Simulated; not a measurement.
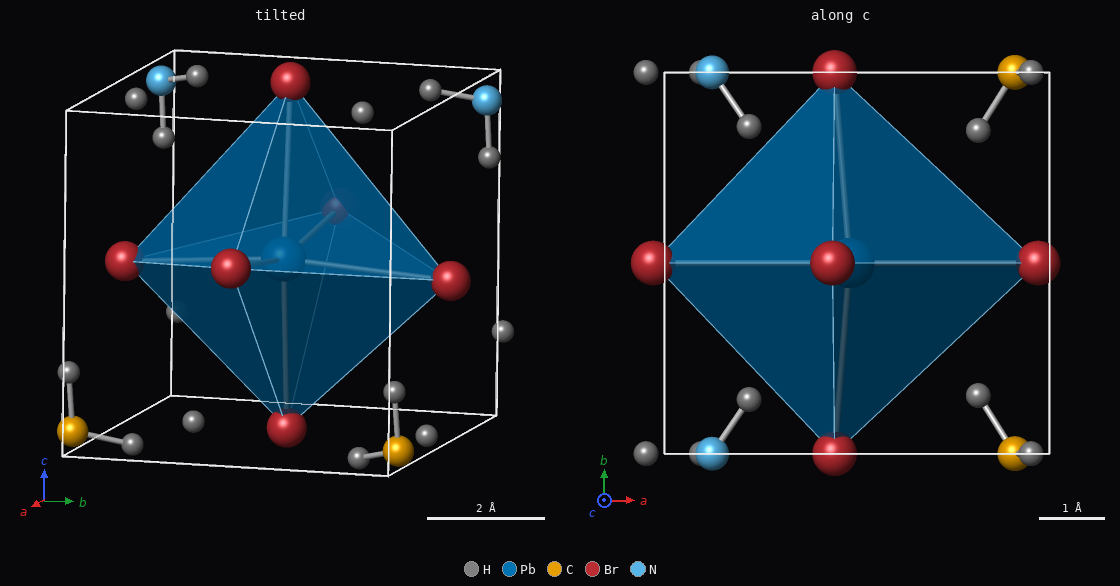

Crystal structure, polyhedral style, seen slightly off an axis and along the c axis. The wireframe shows the conventional unit cell. Some atoms of the next cells are drawn as well.

H6PbCBr3N, space group Pm (No. 6), a = 5.934 Å, b = 5.873 Å, c = 5.988 Å, α = 90.00°, β = 91.96°, γ = 90.00°. The cell started as a structure listed in the Materials Project. Earlier steps of the study may have refined or changed the cell and positions. It was the input of a calculation with the program.

This one geometry was computed with an electronic-structure code (DFT, plane waves, PAW) at five levels of theory: HSE06, PBE0, PBE, PBE with spin-orbit coupling and r2SCAN.

How does the band gap change with the level of theory?

PBE with spin-orbit coupling: a gap of 0.87 eV, indirect; PBE: a gap of 1.99 eV, indirect; r2SCAN: a gap of 2.28 eV, indirect; HSE06: a gap of 2.54 eV, indirect; PBE0: a gap of 3.16 eV, indirect.

Collect the results in a table.

| level | cutoff (eV) | k-mesh of the run's cell | gap (eV) | pressure (GPa) |
| --- | --- | --- | --- | --- |
| HSE06 | 420 | 4×4×4 | 2.54 | 0.7 |
| PBE0 | 420 | 4×4×4 | 3.16 | 0.7 |
| PBE | 420 | 4×4×4 | 1.99 | 1.8 |
| PBE with spin-orbit coupling | 420 | 4×4×4 | 0.87 | 1.7 |
| r2SCAN | 500 | 4×4×4 | 2.28 | 0.5 |

Gaps are taken on the k-mesh, the band path or extra points of each run.

Timing: 5 timed runs behind this (inputs of 12 atoms) took 21 s to 3 min of wall time each (median 39 s), on one NVIDIA H100 GPU, with 2 threads of AMD EPYC 7R13 (Zen 3). Of these: PBE band structure, 21 s; r2SCAN single point, 39 s; HSE06 single point, 2.1 min; PBE0 single point, 3 min. The times give a sense of scale, and aren't a controlled comparison. The hosts were shared, and the program was a development build.
